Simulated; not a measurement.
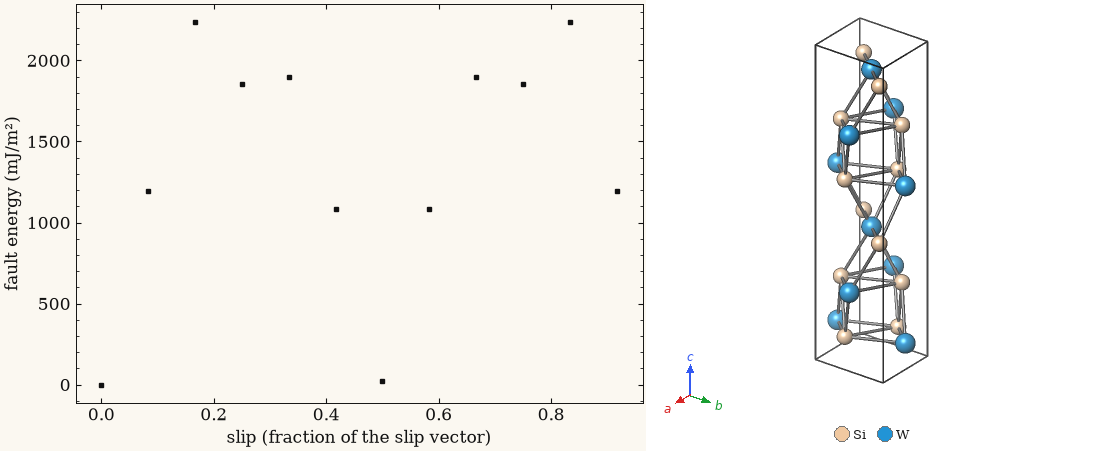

The picture above shows the fault energy against slip for Si₂W, space group P6_222 (No. 180). The cell is drawn beside the plot.

Cell as given: a = 4.576 Å, b = 4.576 Å, c = 13.207 Å, α = 90.00°, β = 90.00°, γ = 60.00°; 18 atoms.

Calculation: rigid slide of a crystal across a plane by tilting cell vector c, one fault a cell, unrelaxed, by plane-wave density functional theory with PAW datasets, free energies less that of the undisturbed cell; scalar-relativistic. Level: PBEsol, no spin polarisation.

```csv
setting,value
wave cutoff,420 eV
k mesh,10×10×3
occupations,Gaussian
smearing width,0.15 eV
k shift,"(0, 0, 0) (mesh steps)"
start,relaxed
height of the cut,0 (fraction of cell vector c)
slip vector,"(1, 1) (multiples of cell vectors a and b)"
```

The points at slip 0.5833, 0.75, 0.8333 and 0.9167 follow from computed ones by symmetry.

Give the values behind the plot as a table.

| slip (fraction of the slip vector) | fault energy (mJ/m²) |
| --- | --- |
| 0.0000 | 0.0 |
| 0.0833 | 1195.6 |
| 0.1667 | 2236.2 |
| 0.2500 | 1852.5 |
| 0.3333 | 1898.8 |
| 0.4167 | 1082.6 |
| 0.5000 | 22.1 |
| 0.5833 | 1082.6 |
| 0.6667 | 1898.9 |
| 0.7500 | 1852.5 |
| 0.8333 | 2236.2 |
| 0.9167 | 1195.6 |

Cost: 8 of the runs behind this (PBEsol single point; inputs of 18 atoms) took 7.6 to 59 s of wall time each (median 40 s), on 2 threads of AMD EPYC 9R45 (Zen 5). Launch command: `dft run input.yaml --threads 2 --pin off --max-ram 5120MiB --backend cpu --events-out ev --progress --plain --runs-dir out`. The hosts were shared with other jobs. The program was a development build.
